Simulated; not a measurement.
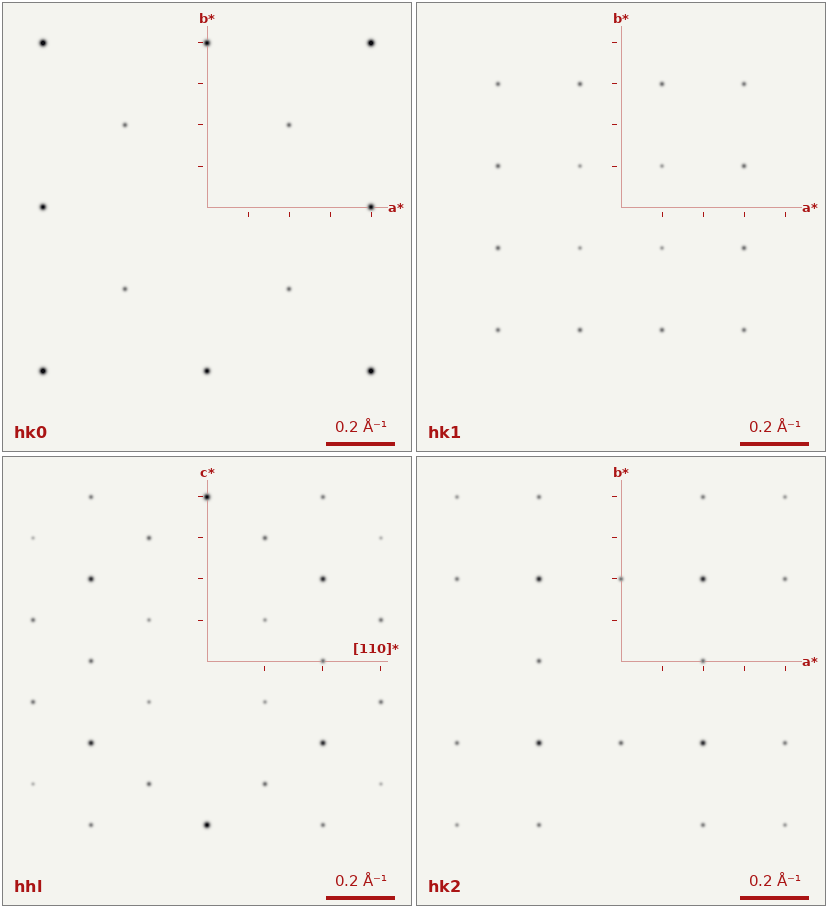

Simulated precession-type sections (neutrons; kinematic intensities, B = 0.5 Å²). The ticks mark integer indices of the conventional cell.

**Read the reciprocal cell and give the direct cell.**

a* = 0.122, b* = 0.122, c* = 0.122 Å⁻¹; the cell is cubic with a = 8.17 Å.

**Which reflection conditions do the layers show?**

Reflections are present only under these conditions. hkl: h + k = 2n, h + l = 2n; hk0: h = 2n, h + k = 4n; hhl: h + l = 2n; h00: h = 4n. The lattice is face-centred (F).

**Which space groups fit?**

The intensities have Laue symmetry m-3m (the hk0 layer shows 4mm, hk1 shows 4mm). With these conditions only Fd-3m (No. 227) fits. The compound is Al2ZnO4. Structure: the geometry relaxed with the program, DFT, PAW plane waves, pbe.

Timing: the run behind this (14 atoms in its input) took 62 s (wall time) on 2 threads (processor not recorded). The program was a development build.
